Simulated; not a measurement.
MoSe2

Input

```
crystal:
  lattice:
    - [1.7201441372, 1.0314190989, 6.4899632004]
    - [-1.5718577554, 0.9984990799, 6.4570431814]
    - [0.0456336182, -1.8359981789, 6.4449936182]
  atoms:
    - { symbol: Mo, position: [0.6667, 0.6667, 0.6667] }
    - { symbol: Se, position: [0.2503666667, 0.2503666667, 0.2503666667] }
    - { symbol: Se, position: [0.4167, 0.4167, 0.4167] }
kpoints:
  mp_grid: { grid: [14, 14, 14] }
scf:
  occupations: { method: fermi_dirac, width: 0.08 }
hamiltonian:
  xc: pbesol
  pseudopotentials: { kind: paw }
output:
  forces: true
  stress: true
  eigenvalues: true
  efg: { contact_densities: true }
  write_density: true
  write_potential: true
  elf: true
  volumetric_format: npy
```

Launched as:

```sh
dft run input.yaml --threads 1 --pin off --max-ram 4096MiB --backend cpu --events-out ev --progress --plain --runs-dir out
```

Below, planes, directions and counts refer to the conventional cell (a = 3.26 Å, b = 3.29 Å, c = 6.70 Å, α = 89.22°, β = 76.24°, γ = 60.87°).

Space group P1; changed on purpose from its base cell (equal xy, yz and zx shear strains of +2 %, PAW files); not relaxed (largest force 0.9 eV/Å); computed pressure about 3 GPa in this cell; computed without spin polarisation.

These are results of DFT, PBEsol, PAW with the program's default frozen-core files, scalar-relativistic, not measurements.

Predict the valence pseudo-density and electron localisation function between the atoms.

Answer. Mo–Se (2.47 Å): the density is about 0.59 e/Å³ at the midpoint; the ELF is about 0.50 at the midpoint.

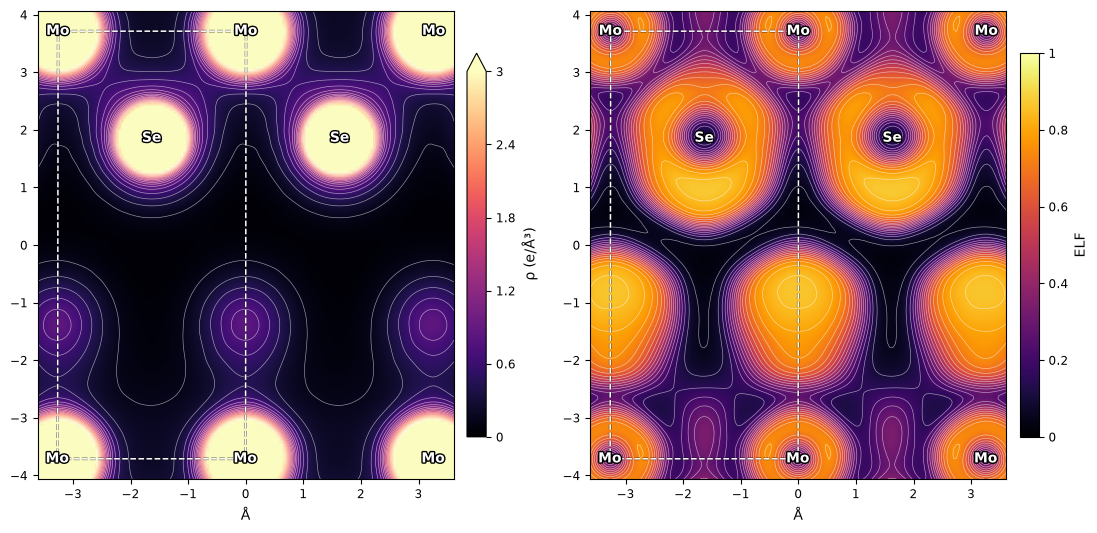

Computed valence pseudo-density and electron localisation function on the (011) plane of the conventional cell, in this order. Atoms just off the plane (Se, 0.8 Å away) can leave unmarked features too.

Timing: the run behind this (3 atoms in its input) took 5.5 min of wall time on one thread of Arm Neoverse V2, with a peak memory of 2 GiB. The host was shared, so the time is rough. The program was a development build.
